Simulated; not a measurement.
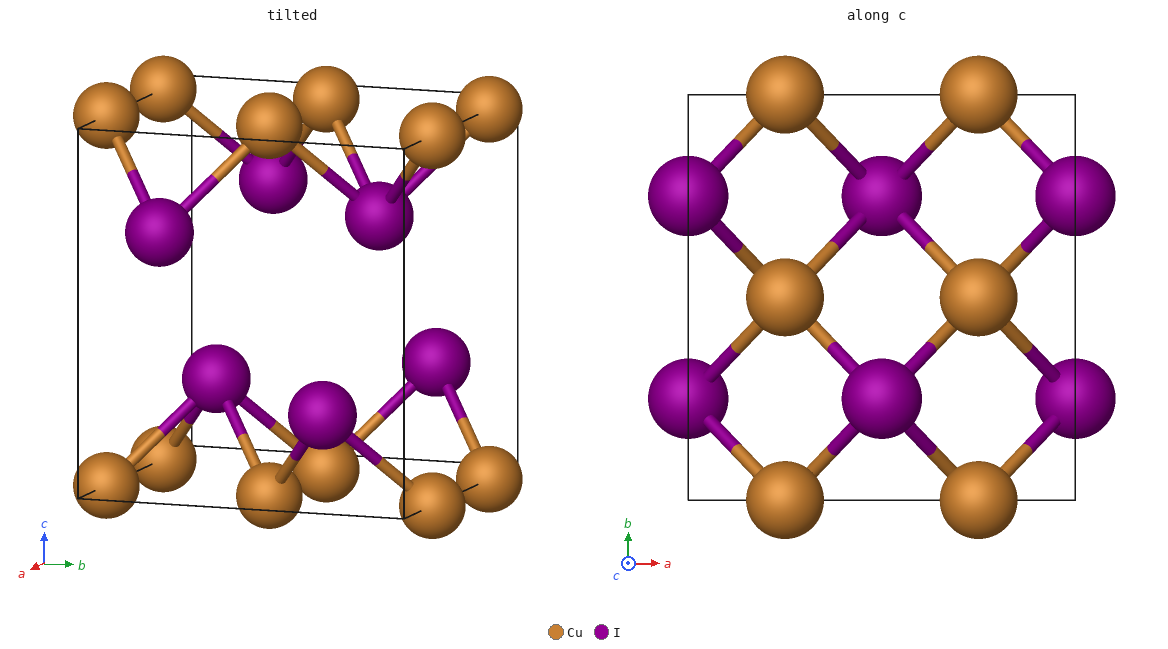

This ball-and-stick model is shown slightly off an axis and along the c axis. Thin lines show the conventional unit cell, with boundary atoms drawn in all their periodic places.

CuI, space group Cmme (No. 67), a = 5.603 Å, b = 5.867 Å, c = 6.346 Å, α = 90.00°, β = 90.00°, γ = 90.00°. The starting point was a structure listed in the Materials Project. The cell was then strained or its atoms displaced on purpose. It was run through an electronic-structure code as a DFT input.

This one geometry was computed with an electronic-structure code (DFT, plane waves, PAW) at three levels of theory: HSE06, PBE and r2SCAN.

Q: How does the band gap change with the level of theory?

A: PBE: a gap of 1.56 eV, direct; r2SCAN: a gap of 2.05 eV, direct; HSE06: a gap of 2.89 eV, direct.

Q: Collect the results in a table.

A:
| level | cutoff (eV) | k-mesh of the run's cell | gap (eV) | pressure (GPa) |
| --- | --- | --- | --- | --- |
| HSE06 | 420 | 4×4×4 | 2.89 | 2.4 |
| PBE | 420 | 6×6×4 | 1.56 | 2.2 |
| r2SCAN | 500 | 6×6×4 | 2.05 | 1.1 |

Gaps are taken on the k-mesh, the band path or extra points of each run.

Wall-clock times with 4 atoms in the input: PBE single point, 6.3 s; r2SCAN single point, 13 s; HSE06 single point, 2.2 min. They ran on 4 threads of Arm Neoverse N1. Each time covers all that its run computed. The hosts were shared, so the times are rough. The program was a development build.
